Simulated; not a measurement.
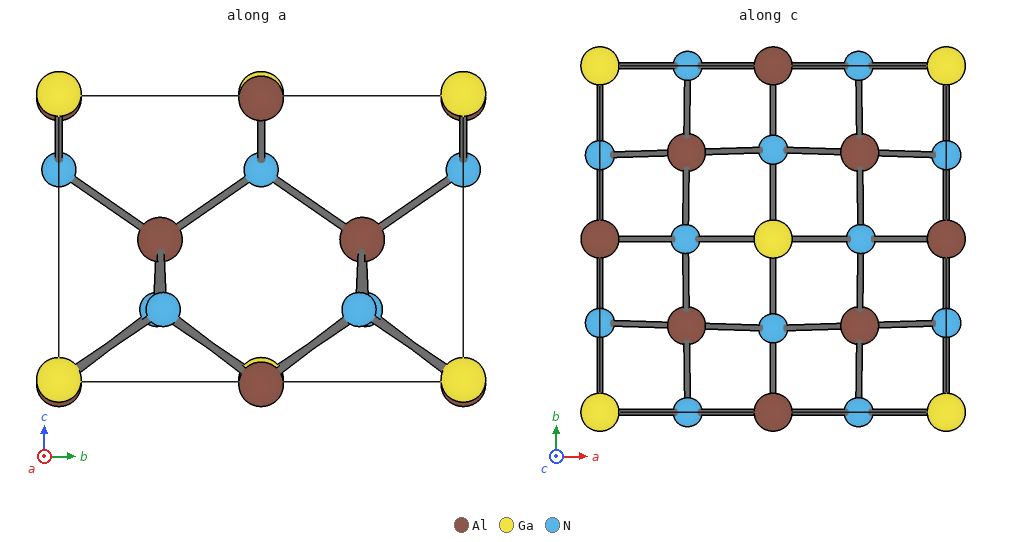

This ball-and-stick model is shown along the a axis and along the c axis. Thin lines show the conventional unit cell, with boundary atoms drawn in all their periodic places.

Al3GaN4, space group Cmm2 (No. 35), a = 6.22 Å, b = 6.22 Å, c = 4.40 Å, α = 90.00°, β = 90.00°, γ = 90.00°.

Calculation details: DFT r2SCAN, scalar-relativistic, plane waves, PAW; cutoff 500 eV, k-points about 0.24 Å⁻¹ apart, Gaussian smearing of 0.05 eV, no spin polarisation.

Q: Is the electronic structure metallic or gapped?

A: An insulator at this level, with a gap of 3.96 eV on the k-mesh (the true edges may lie between mesh points, so the gap can be somewhat smaller).

Q: Would the cell expand or shrink if it could?

A: The computed pressure is 0.0 GPa, close to zero.

Its origin is a structure listed in the Materials Project. The cell was then strained or its atoms displaced on purpose. The program was used for an electronic-structure calculation on it.

Cost: the r2SCAN single point behind this (8 atoms in its input) took 17 s on 2 threads of Arm Neoverse V1, with a peak memory of 0.55 GiB. The host was shared with other jobs. The program was a development build.
